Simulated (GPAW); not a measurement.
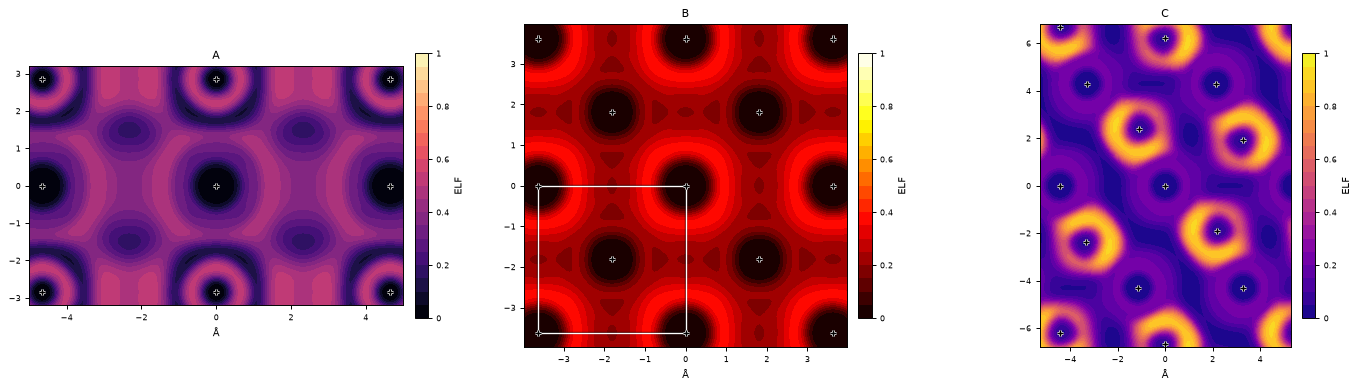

The electron localisation function of 3 systems, each on a plane through atoms (crosses mark nuclei in the plane).

Method: GPAW 26.7.0, Kohn-Sham DFT of a periodic cell, PBEsol, PAW data sets made by gpaw-setup for the functional.

System 1: InP3, the (110) plane of the conventional cell. Space group R-3m.

System 2: Ti2Sn, the (100) plane of the conventional cell. Space group P6₃/mmc.

```
CELL_PARAMETERS angstrom
4.65300 0.00000 0.00000
-2.32650 4.02962 0.00000
0.00000 0.00000 5.70000
ATOMIC_POSITIONS crystal
Sn 0.66667 0.33333 0.75000
Sn 0.33333 0.66667 0.25000
Ti 0.00000 0.00000 0.50000
Ti 0.00000 0.00000 0.00000
Ti 0.66667 0.33333 0.25000
Ti 0.33333 0.66667 0.75000
```

System 3: Ni3Pt, the (100) plane of the conventional cell. Space group Pm-3m; a structure from a database of computed crystals, not necessarily the ambient phase; computed pressure about −3 GPa in this cell; spin-polarised.

```
Pt Ni
1.0
     3.62457    0.00000    0.00000
     0.00000    3.62457    0.00000
     0.00000    0.00000    3.62457
Pt Ni
1 3
Cartesian
  0.0000 0.0000 0.0000
  1.8123 1.8123 0.0000
  0.0000 1.8123 1.8123
  1.8123 0.0000 1.8123
```

Match each panel to its system.

Panel A is system 2, Ti2Sn: the plane holds Sn and Ti. Ti–Sn (2.85 Å): the ELF is about 0.35 at the midpoint. Panel B is system 3, Ni3Pt: the plane holds Pt and Ni. Ni–Pt (2.56 Å): the ELF is about 0.30 at the midpoint. Panel C is system 1, InP3: the plane holds In and P. In–P (2.64 Å): the ELF peaks at about 0.90 in the valence shell of P, 1.0 Å from its nucleus, and is about 0.55 at the midpoint.

Cost: 3 timed runs behind this (PBEsol single point; inputs of 4 to 8 atoms) took 67 s to 3.3 min of wall time each, on one thread of Arm Neoverse V2. The hosts were shared with other jobs.
